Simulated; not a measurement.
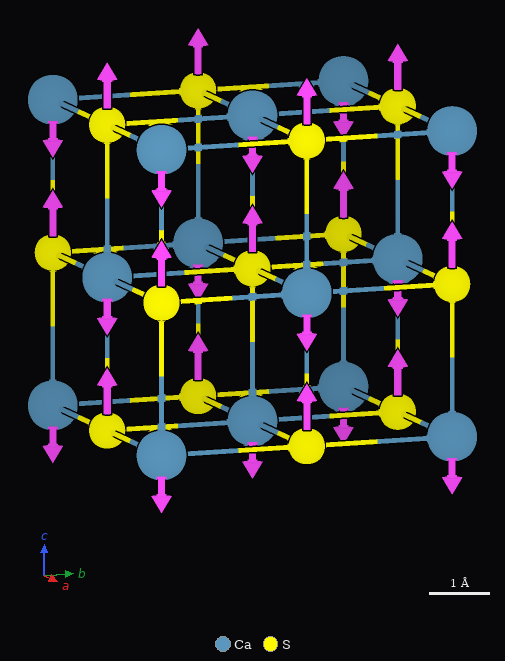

The lowest optical mode of solid CaS relaxed at 25 GPa, space group Fm-3m (No. 225), at the zone centre. Displacements are drawn as pink arrows; their common scale and sign are arbitrary. The picture is a ball-and-stick view of the conventional cell (4 times the calculation's cell), seen slightly off an axis. Lengths and directions refer to the drawn axes.

Theory: DFT PBEsol, scalar-relativistic, plane waves, PAW.

The input:
```yaml
crystal:
  lattice:
    - [0.0, 2.5956084632, 2.5956084632]
    - [2.5956084632, 0.0, 2.5956084632]
    - [2.5956084632, 2.5956084632, 0.0]
  atoms:
    - { symbol: Ca, position: [0.0, 0.0, 0.0] }
    - { symbol: S, position: [0.5, 0.5, 0.5] }
basis:
  ecutwfc: 420
kpoints:
  mp_grid: { grid: [10, 10, 10] }
hamiltonian:
  xc: pbesol
scf:
  occupations: { method: fixed }
output:
  eigenvalues: true
phonons:
  method: dfpt
  dielectric: true
  rigid_motions: translations
  eigenvectors: true
```

Run as
```bash
dft run input.yaml --threads 1 --pin off --max-ram 1228MiB --backend cpu --events-out ev --progress --plain --runs-dir out
```

Frequencies are those without the non-analytic (LO–TO) term.

**Is the structure stable against all modes at this point?**

Yes: this softest mode has a real frequency, and so have all others here. That speaks for this wave vector alone: the rest of the zone isn't judged here. This is the T₁u mode (triply degenerate; one member of the set is drawn) at 355 cm⁻¹, the only optical level, infrared-active by symmetry. The S sublattice moves against the Ca sublattice, along c; it stretches short Ca–S bonds (2.60 Å); the kinetic energy is shared as S 56 %, Ca 44 %. Its infrared intensity is 22 (D/Å)²/amu for the set. The value is the transverse one; the longitudinal partner lies at 442 cm⁻¹.

Cost: the PBEsol phonon run behind this took 71 s of wall time on one thread (processor not recorded). The program was a development build.
